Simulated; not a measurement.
## Single-point calculation, with input and output: H2O

The run: single-point calculation of H2O (molecule in a box, 3 atoms in the cell). Method and program: DFT PBE+D3(BJ), scalar-relativistic, plane waves, PAW, no spin polarisation.

The structure derives from an entry of the Crystallography Open Database. It belongs to a series of runs on one base structure; here: the molecular layer at its places in the relaxed adsorbed structure. Figures and captions count atoms from 1; the log counts them from 0 in places.

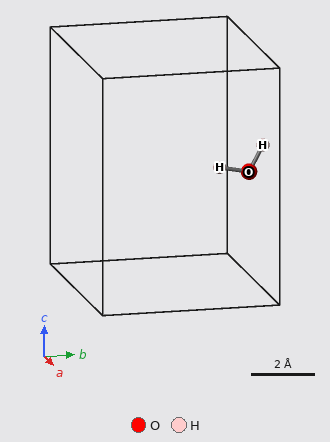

**Figure 1.** The input geometry (ball-and-stick view of the cell of the calculation, with the vacuum cut short, seen slightly off an axis). Near neighbours in the crystal (not all of them lie inside the picture): O has 2 H at 0.97 to 0.98 Å; H has 1 O at 0.97 to 0.98 Å.

**Input file**
```yaml
crystal:
  lattice:
    - [8.289455288, 0.0, 0.0]
    - [0.0, 5.8615300465, 0.0]
    - [0.0, 0.0, 25.783191466]
  atoms:
    - { symbol: O, position: [0.7454497286, 0.9739918007, 0.5940274926] }
    - { symbol: H, position: [0.7412455419, 0.8093164053, 0.6014121093] }
    - { symbol: H, position: [0.7433280829, 1.0534772407, 0.6271202726] }
basis:
  ecutwfc: 420
kpoints:
  mp_grid: { grid: [2, 3, 1] }
hamiltonian:
  xc: pbe
  dispersion: d3bj
scf:
  occupations: { method: gaussian, width: 0.05 }
output:
  forces: true
  eigenvalues: true
  write_density: true
  volumetric_format: npy
efield:
  axis: 3
  dipole_correction: true
  ramp_width: 0.04
```

Launched with:
```bash
dft run input.yaml --threads 4 --pin off --max-ram 10240MiB --backend cpu --events-out ev --progress --plain --runs-dir out
```

**What the program printed**
```
Engine: dft, aarch64-unknown-linux-gnu
Pseudopotentials: kind: paw
Pseudopotential: O, paw, valence charge 6, recommended cutoff 420 eV (normal), O.paw
Pseudopotential: H, paw, valence charge 1, recommended cutoff 420 eV (normal), H.paw
Functional definition: PBE
  parameter kappa = 0.804
  parameter beta = 0.06672455060314922
  exchange = pbe_x(kappa = kappa, mu = beta*pi^2/3)
  correlation = pbe_c(beta = beta)
Crystal: 3 atoms, lattice volume = 1252.777 Å³
Basis set: ecut = 420 eV, 24419 PW (Γ), exchange–correlation on 120×80×360 points (8 copies of the dense FFT grid, shifted against one another)
Bands: 8, of which v1, the nominal top of the filled ones, is band 4 counted from 1 (3 counted from 0)
Symmetry: 1 space group operations
Space group: P1 (ITA 1), of the structure as read, at distance tolerance 1.1e-4 Å
k-points: 4 of 6 (time reversal used)
Non-local potential: O, projectors of the file, l = 0: 2, l = 1: 2, l = 2: 1
Non-local potential: H, projectors of the file, l = 0: 2, l = 1: 1
PAW form: soft (Blöchl's): semilocal exchange-correlation on the pseudo side does not see the compensation charge
PAW one-centre angular grid: O, 110 points (default); XC on 64 Gauss nodes
PAW one-centre angular grid: H, 110 points (default); XC on 64 Gauss nodes
Initial density: superposition of atomic densities (neutral atoms: chi_scale 0, normalization atom), corrected by the library's trained network
Initial wavefunctions: pseudopotential atomic-orbital guess
Functional: x = pbe(κ = 0.804, μ = 0.2195149727645171), c = pbe(β = 0.06672455060314922)
SCF iter   1: F=—  HF=-599.197167 eV  |F-HF|=—  |Δ(HF+E_count)|=         —  Δρ=3.34e-4  dr2=1.92e-3  ethr=1.77e-3  p=0.296 e·Å  D=4.27e-2 V/Å  ΔV_dip=-1.10 eV  dr2_dipole=3.30e-5  V_vac-E_F(+/−)=3.95/5.05 eV  ⟨swp⟩=7.8  Hψ=352  notcnv=0
efield: sawtooth ramp at fractional position 0.0906 (placed from the atoms, in the widest stretch of the axis that holds none; the zero of the levels goes with the place), width 0.0400; the density the first Hamiltonian is built on has a dipole p = 0.296 e·Å; the dipole correction subtracts the counter field D = 4.27e-2 V/Å, which shifts the + side's vacuum level by -1.10 eV against the − side's; the planar-averaged density in the ramp window peaks in size at 4.3e-7 e/Å³
preconditioner: auto → Resta (q_TF=auto, 1.175 Å⁻¹)  ε∞=1.1  [insulator: Δε(μ)=5.670 eV  Ē_g=9.802 eV  σ=0.050 eV  W_gap=1.00  n_scr=28 (ndim 8)  ℏωp=2.6 eV  f_vac=0.921  D(μ)=0.00/eV (n_scr^D=0)  ε∞_Penn≈1.1  vacuum switching on, ρ_ref=7.0e-3 e/Å³]
SCF iter   2: F=—  HF=-599.197808 eV  |F-HF|=—  |Δ(HF+E_count)|=   6.41e-4  Δρ=1.94e-4  dr2=3.38e-4  ethr=2.40e-5  p=0.306 e·Å  D=4.42e-2 V/Å  ΔV_dip=-1.14 eV  dr2_dipole=4.37e-6  V_vac-E_F(+/−)=3.87/5.01 eV  ⟨swp⟩=2.5  Hψ=96  notcnv=0
SCF iter   3: F=—  HF=-599.198052 eV  |F-HF|=—  |Δ(HF+E_count)|=   2.44e-4  Δρ=7.31e-5  dr2=8.83e-5  ethr=4.23e-6  p=0.310 e·Å  D=4.48e-2 V/Å  ΔV_dip=-1.16 eV  dr2_dipole=2.10e-6  V_vac-E_F(+/−)=3.85/5.01 eV  ⟨swp⟩=2.2  Hψ=61  notcnv=0
SCF iter   4: F=—  HF=-599.198130 eV  |F-HF|=—  |Δ(HF+E_count)|=   7.76e-5  Δρ=1.28e-5  dr2=1.57e-6  ethr=1.10e-6  p=0.314 e·Å  D=4.54e-2 V/Å  ΔV_dip=-1.17 eV  dr2_dipole=4.25e-8  V_vac-E_F(+/−)=3.82/4.99 eV  ⟨swp⟩=2.0  Hψ=60  notcnv=0
iter 5 did not close the SCF: its close was put off for the readings that it lacked (scf_convergence_deferred on its scf_iter line)
SCF iter   5: F=-599.198162 eV  HF=-599.198162 eV  |F-HF|=6.16e-7  |Δ(HF+E_count)|=   3.20e-5  Δρ=3.61e-6  dr2=5.77e-8  ethr=1.96e-8  p=0.315 e·Å  D=4.55e-2 V/Å  ΔV_dip=-1.17 eV  dr2_dipole=2.58e-10  V_vac-E_F(+/−)=3.81/4.99 eV  ⟨swp⟩=2.0  Hψ=58  notcnv=0
SCF iter   6: F=-599.198162 eV  HF=-599.198162 eV  |F-HF|=1.90e-9  |Δ(HF+E_count)|=   6.26e-7  Δρ=4.01e-7  dr2=9.95e-10  ethr=7.21e-10  p=0.315 e·Å  D=4.55e-2 V/Å  ΔV_dip=-1.17 eV  dr2_dipole=7.65e-12  V_vac-E_F(+/−)=3.81/4.99 eV  ⟨swp⟩=9.0  Hψ=245  notcnv=0
SCF 1 converged in 6 iterations: F = -599.198162 eV  dr2 = 9.95e-10
  greatest PAW one-centre occupation: 0.868 electrons in one spin orbital (limit 2), on the O atom at site 0 (counted from 0), in its partial waves of l = 0
SCF converged after 6 iterations
Free energy (F): -599.198162 eV
Harris-Foulkes:  -599.198162 eV  (|F-HF|=1.90e-9)
Internal energy: -599.198162 eV  (E = F + TS)
E sigma→0 (E₀):  -599.198162 eV
Fermi energy:    -4.293024 eV
Dipole field:    D = 0.045521 V/Å  (p = 0.315156 e·Å, saw-weighted, corrected)
Work function:   Φ+ = 3.8146 eV   Φ− = 4.9883 eV
Levels:          The Fermi level and band energies are counted from a zero that moves with the ramp; work functions are not
--- Per-component energies (eV) ---
  E_band       = -108.807478
  E_kinetic    = 201.518362
  E_local      = -1375.667882  (includes V_loc(G=0)·N_el)
  E_nonlocal   = 51.541400
  E_hartree    = 583.326257
  E_xc         = -90.403234
  E_vxc        = -115.452672  (∫ρ·V_xc dr)
  E_paw        = -159.544494  (= ΣΔE_a)
  E_vpaw       = -37.521420  (= ΣTr[D̂ρ^β])
  E_aug_tail   = -0.000014  (compensation charges beyond the density's cutoff)
  E_efield     = 0.007173  (sawtooth field / dipole correction)
  E_vefield    = 0.122200  (∫n·V_field dr)
  E_ewald      = 190.035184
  E_disp       = -0.010914  (pairwise vdW)
  E_smearing   = -0.000000  (= −TS)
  E_closure    = -0.000000  (closes the sum)
  Σ components = -599.198162   (vs F -599.198162, Δ=0.00e0)
--- Forces (eV/Å), atoms counted from 1 ---
  atom   1  O     -0.00973419    -0.44087875    -0.00754939
  atom   2  H      0.01831892     0.80096040     0.07067326
  atom   3  H     -0.00858517    -0.36008453    -0.06316039
  max |Σ_I F_I| component: 3.65e-5 eV/Å
--- Band table (eV) ---
  k-point 0: bands = ["-25.0790", "-13.0917", "-9.0977", "-7.1321", "-1.4565", "-0.3151", "0.1611", "0.7165"]
  k-point 1: bands = ["-25.0789", "-13.0968", "-9.0992", "-7.1299", "-0.9553", "0.1708", "0.5173", "0.7260"]
  k-point 2: bands = ["-25.0791", "-13.0917", "-9.0977", "-7.1329", "-1.3263", "0.0091", "0.1945", "0.3618"]
  k-point 3: bands = ["-25.0789", "-13.0968", "-9.0992", "-7.1305", "-0.8239", "0.4833", "0.6128", "0.7630"]
```

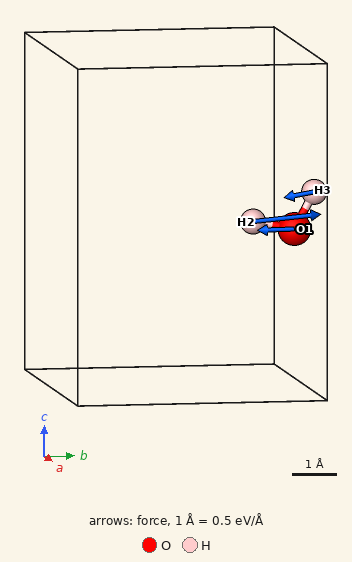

**Figure 2.** Forces on the atoms as blue arrows (ball-and-stick view of the cell of the calculation, with the vacuum cut short, seen slightly off an axis; atoms are numbered from 1 in the order of the input). The largest act on H2 (0.80 eV/Å); O1 (0.44 eV/Å); H3 (0.37 eV/Å). The geometry is not a stationary point of this energy.

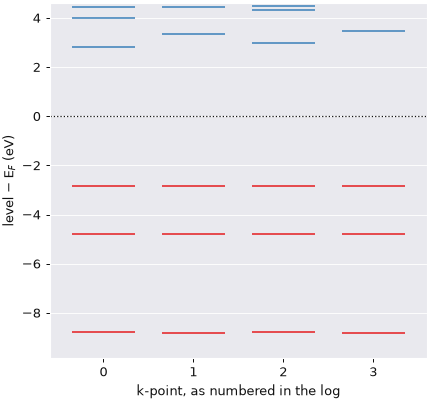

**Figure 3.** Kohn–Sham levels near the Fermi level (dotted) at the few k-points that the log prints; levels within 0.02 eV of each other stand side by side. Among these points the highest filled and lowest empty levels are 5.67 eV apart, which is the gap on the mesh.

**Key numbers**

```csv
quantity,value
outcome,converged
electrons treated,8
free energy,−599.1982 eV
Fermi energy,−4.293 eV
gap on the k-point mesh,5.67 eV
largest force (length of the vector),0.804 eV/Å
hardware,"4 threads of Arm Neoverse V1, 24 GiB of memory available, shared host"
wall time,2.3 s (CPU time 7.6 s)
peak memory,0.91 GiB
```
